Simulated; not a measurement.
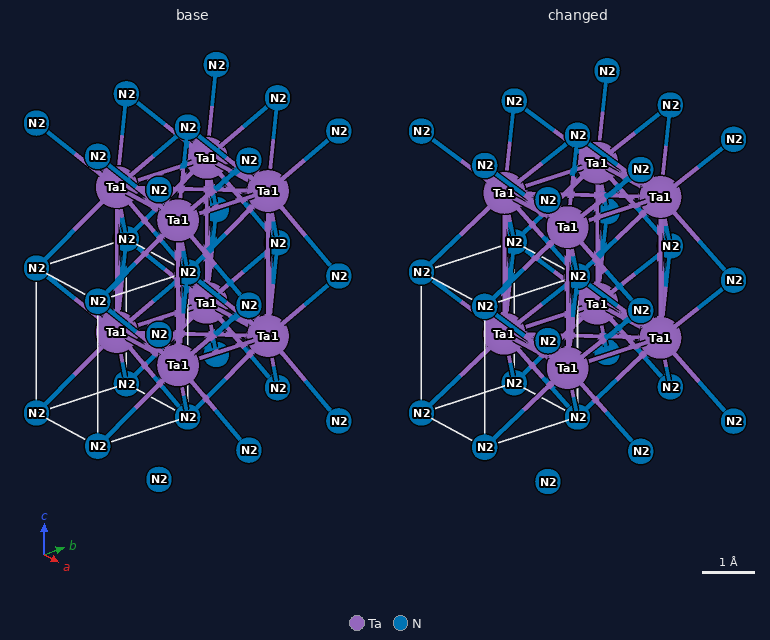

Left: a symmetric starting cell of TaN. Right: the same structure after one change, at the same scale. Style: ball-and-stick. Shown: the cell of the calculation, repeated 2 × 2 × 2 with one cell outlined, slightly off an axis.

All numbers below come from an electronic-structure code, DFT PBE, scalar-relativistic, plane waves, PAW. (plane-wave cutoff 420 eV; k-point mesh 18 × 18 × 14; occupations gaussian; smearing width 0.1 eV; no spin polarisation)

What distinguishes the right structure from the left one?

The cell is strained by −2.8 % along c and +3.2 % across it (volume +3.6 %), the atoms keeping their fractional coordinates. No relaxation follows. The starting cell wasn't computed here and needn't be at equilibrium, so the pressure needn't be due to the change alone.

What does the change do?

The pressure is −4.7 GPa (not all of it need come from the change, since the unchanged cell can be under pressure at this level too). The principal stresses (compression positive) are 19.6 GPa along c and −16.9 GPa across it. All forces vanish by symmetry. Some distances before and after: Ta–Ta 2.938 → 3.033 Å, Ta–Ta 2.883 → 2.803 Å, N–Ta 2.226 → 2.243 Å. The space group stays P-6m2 (No. 187).

Timing: the PBE single point behind this (2 atoms in its input) took 22 s of wall time on one thread (processor not recorded). Command: `dft run input.yaml --threads 1 --pin off --max-ram 1331MiB --backend cpu --events-out ev --progress --plain --runs-dir out`. The program was a development build.
